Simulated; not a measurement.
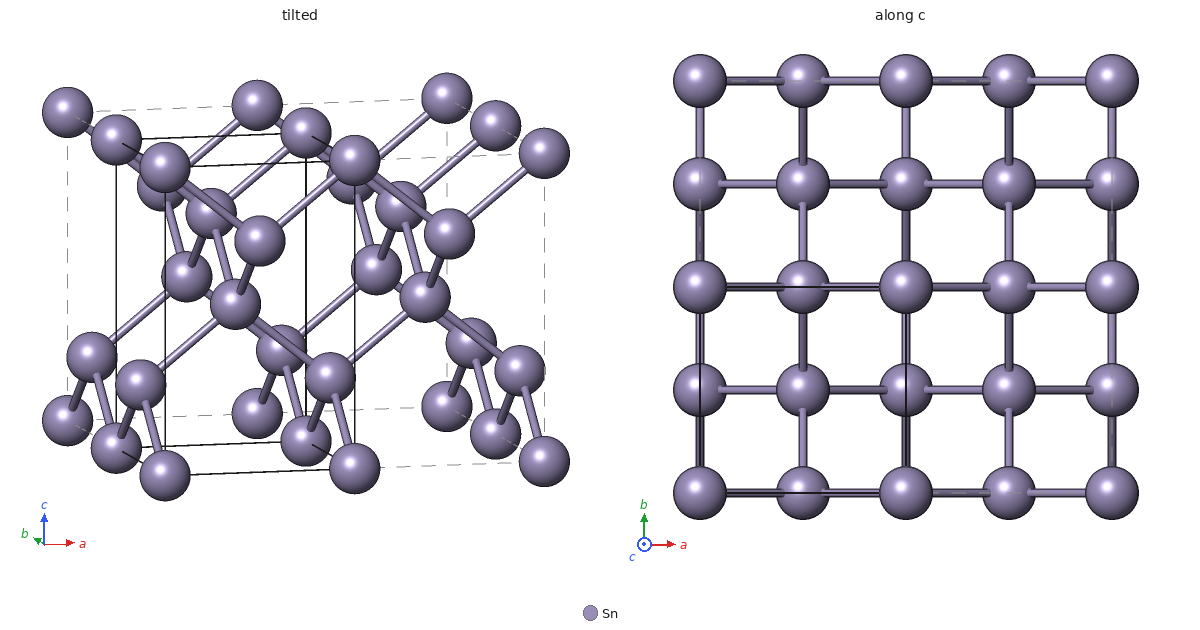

Crystal structure, ball-and-stick style, seen slightly off an axis and along the c axis. The conventional unit cell (solid box) is repeated to 2×2×1 cells. Cell: a = 4.441 Å, b = 4.441 Å, c = 7.065 Å, α = 90.00°, β = 90.00°, γ = 90.00°.

The element is tin. Its lattice is body-centred tetragonal, its space group I4_1/amd (No. 141). The cell holds four atoms. Sn is linked to four Sn in a distorted tetrahedral arrangement at about 2.8 Å. The bonds build a three-dimensional framework.

The structure was taken from a structure as deposited in the Crystallography Open Database. The cell was then strained or its atoms displaced on purpose. It went into a calculation with the program.

Run time: the PBEsol single point behind this (2 atoms in its input) took 7.3 s on 2 threads of Intel Xeon 6975P-C (Granite Rapids), with a peak memory of 0.65 GiB. The host was shared with other jobs. The program was a development build.
